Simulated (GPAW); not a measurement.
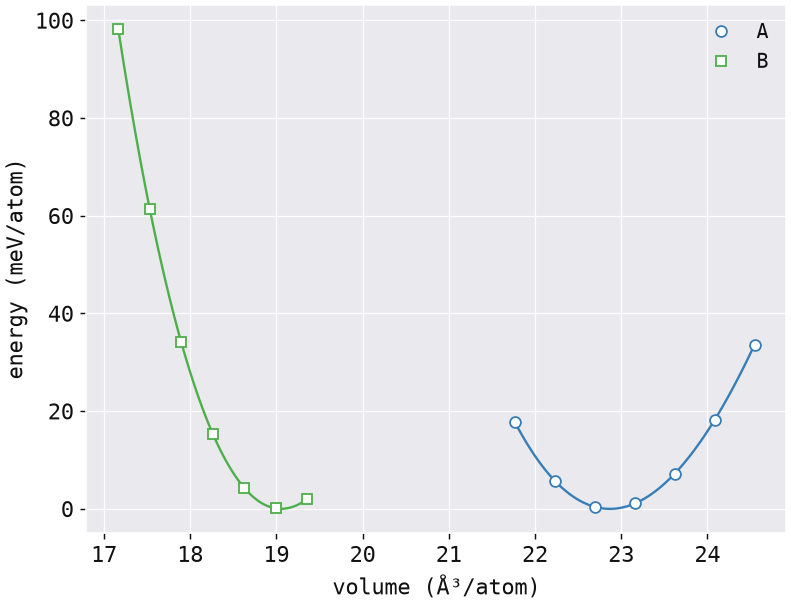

The figure compares two calculations of the energy against volume, each curve from its own zero. The first is for HfS₂, space group P-3m1 (No. 164).

The cell holds 3 atoms.

How it was computed, with GPAW 26.7.0: PAW DFT in plane waves, on a grid or in atomic orbitals, no spin polarisation; energies at scaled volumes of the given cell, shape and fractions fixed, counted from the fit's minimum, third-order Birch-Murnaghan fit. Level: PBEsol.

k mesh 7×7×4; occupations Fermi–Dirac; smearing width 0.05 eV; potentials PAW data sets made by gpaw setup for the functional; wave cutoff 600 eV; program settings basis pw.

In the second, Hf is replaced by Pt on all its sites, which gives PtS₂ in the same structure.

Q: Which of A and B is the second calculation, and what did the change do?

A: B. The equilibrium volume falls from 22.87 to 19.05 Å³/atom (−17 %) and the bulk modulus rises from 98.6 to 137.7 GPa (+40 %).

For HfS₂, limits of the calculation: the atomic fractions, and in a volume scan the shape, are frozen while scaling, which makes layered, chain and framework solids too stiff.

For PtS₂, limits of the calculation: spin-orbit coupling left out, heavy elements; the atomic fractions, and in a volume scan the shape, are frozen while scaling, which makes layered, chain and framework solids too stiff.

V0 and the bulk modulus come from third-order Birch–Murnaghan fits.

Of two timed runs behind this (PBEsol equation of state; inputs of 3 atoms), the shorter took 2.8 min of wall time and the longer 3.1 min, on one thread of Arm Neoverse V2. The hosts were shared with other jobs, which can slow a run.
